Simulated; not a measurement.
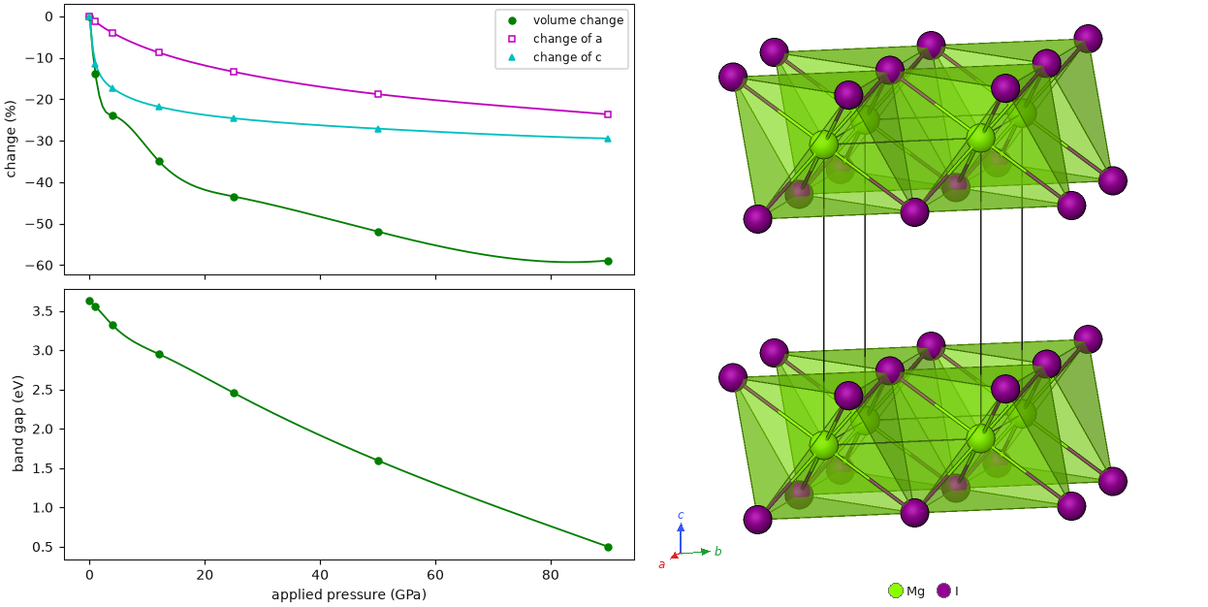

The figure shows the volume change, band gap, change of a and change of c against applied pressure for MgI₂, space group P-3m1 (No. 164). The conventional cell is drawn beside the plot.

Cell as given: a = 4.208 Å, b = 4.208 Å, c = 7.874 Å, α = 90.00°, β = 90.00°, γ = 120.00°; 3 atoms.

Method: volume, enthalpy and cell of a crystal along a series of hydrostatic pressures at zero temperature, keeping its symmetry; changes are against the given cell; the k mesh follows the cell and the gap; plane waves with PAW datasets, Γ-centred k mesh. Level: PBE, no spin polarisation.

wave cutoff 420 eV; occupations Gaussian; k mesh at zero pressure 6×6×4; smearing width at zero pressure 0.02 eV.

The change of b equals the change of a.

### Read off the course of the volume change.

It falls from 0.00 % at applied pressure 0 GPa to −58.89 % at 90 GPa.

### What happens to the gap?

It stays open and runs from 3.627 eV at applied pressure 0 GPa to 0.499 eV at 90 GPa.

Limits of the calculation: a crossing between the sampled k points may be missed; coarse k mesh; far from the equilibrium volume; weakly bound, no dispersion correction.

Timing: 7 timed runs behind this (inputs of 3 atoms) needed 10 to 77 s of wall time each (median 26 s), on one thread of Arm Neoverse V1 or Arm Neoverse V2. Among them: PBE cell relaxation, 10 s. The hosts were shared with other jobs. The program was a development build.
